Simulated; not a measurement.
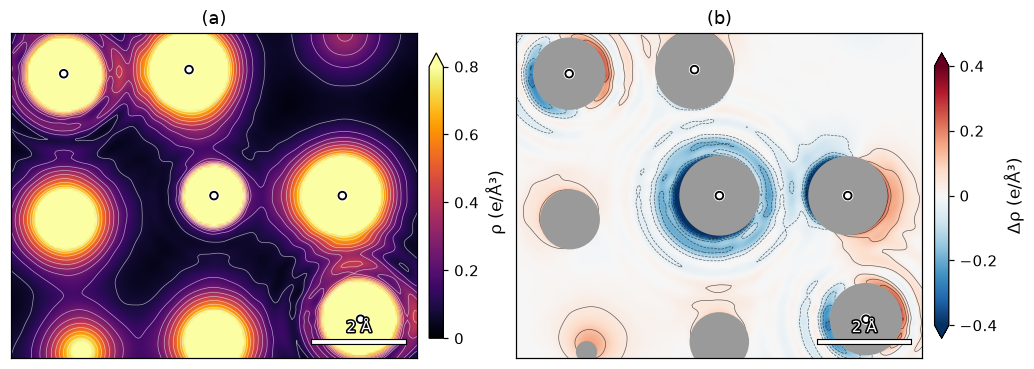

A point defect in GeSb2Te4, in a 56-site supercell (relaxed): (a) valence pseudo-density and (b) its difference from the perfect crystal, on a plane through the defect site (centre) and two of its neighbours; periodic copies of the defect may show near the edges. Circles mark nuclei; grey discs cover the cores in (b).

Host space group R3m; k mesh 2×1×1, Gaussian smearing of 0.05 eV; spin-polarised. The host cell comes from a database of computed structures, not from a measurement. Periodic copies of the defect are only 8.6 Å apart, so its states may overlap. The defect started at one place with small seeded moments; other sites and spin states weren't tried.

Level of theory: DFT PBE, scalar-relativistic, plane waves, PAW.

Question: Which defect is it: a tellurium vacancy, a germanium vacancy or Mg on a germanium site?

Answer: Mg on a germanium site: the site holds an atom whose density differs from that of its host twins. Counted by group (filled d shells left out), the cell holds 2 valence electrons fewer than the perfect one, and no moment.

Run times: 84 s (neutral defect) and 12 s (perfect supercell), on 8 threads of Intel(R) Xeon(R) 6975P-C (Granite Rapids), with other jobs on the host.
